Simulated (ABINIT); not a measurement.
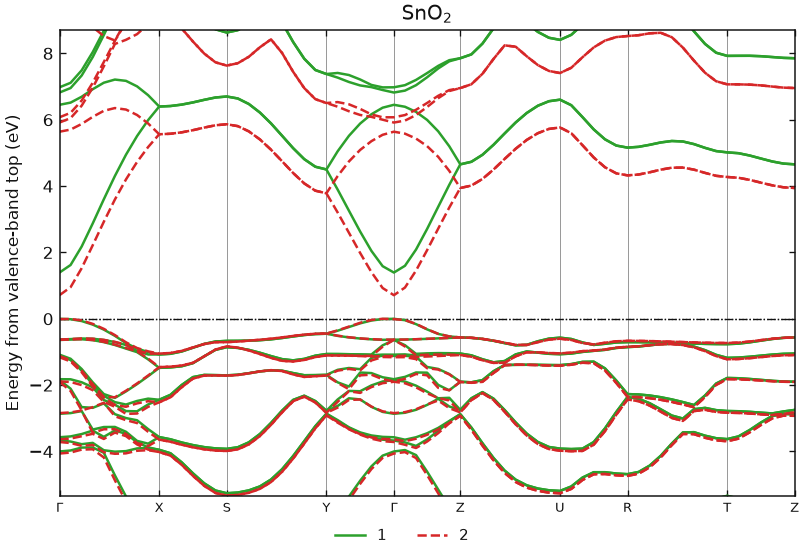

Band structures of SnO2, space group Pnnm, 6 atoms in the cell (a = 4.79 Å, b = 4.87 Å, c = 3.24 Å, α = 90.00°, β = 90.00°, γ = 90.00°), by two methods on the same cell. Each is counted from its own valence-band top.

Which curve is which? The methods: PBEsol, r2SCAN.

Answer. 1 is r2SCAN; 2 is PBEsol. r2SCAN gives a gap of 1.39 eV along the path and PBEsol gives a gap of 0.71 eV along the path.

Settings. r2SCAN: JTH PAW PBE v2.0, no spin polarisation, no spin-orbit coupling, 3×3×4 k mesh, 762 eV cutoff, Fermi-Dirac smearing of 0.05 eV (ABINIT 10.8.3 (patched build)). PBEsol: JTH PAW PBE v2.0, no spin polarisation, no spin-orbit coupling, 6×6×8 k mesh, 626 eV cutoff, Fermi-Dirac smearing of 0.05 eV (ABINIT 10.8.3 (patched build)).

In reduced coordinates of the cell that was run, X is (0, 0, 0.5), S is (0.5, 0, 0.5), Y is (0.5, 0, 0), Z is (0, 0.5, 0), U is (0, 0.5, 0.5), R is (0.5, 0.5, 0.5) and T is (0.5, 0.5, 0). Bands are joined in order of energy. The cell is at −7 GPa in PBEsol and −9 GPa in r2SCAN. The PAW data sets were made with another functional. LDA, GGA and most meta-GGA functionals understate gaps. The usual form of SnO2 is rutile. r2SCAN: the k mesh is coarse, so the values aren't converged.

Wall times with 6 atoms in the input: PBEsol band structure, 6.2 min; r2SCAN band structure, 9.8 min. They ran on one thread of Arm Neoverse V2. Launch command: `abinit run.abi > log 2>&1`. This isn't a like-for-like benchmark. The hosts were shared with other jobs, which can slow a run.
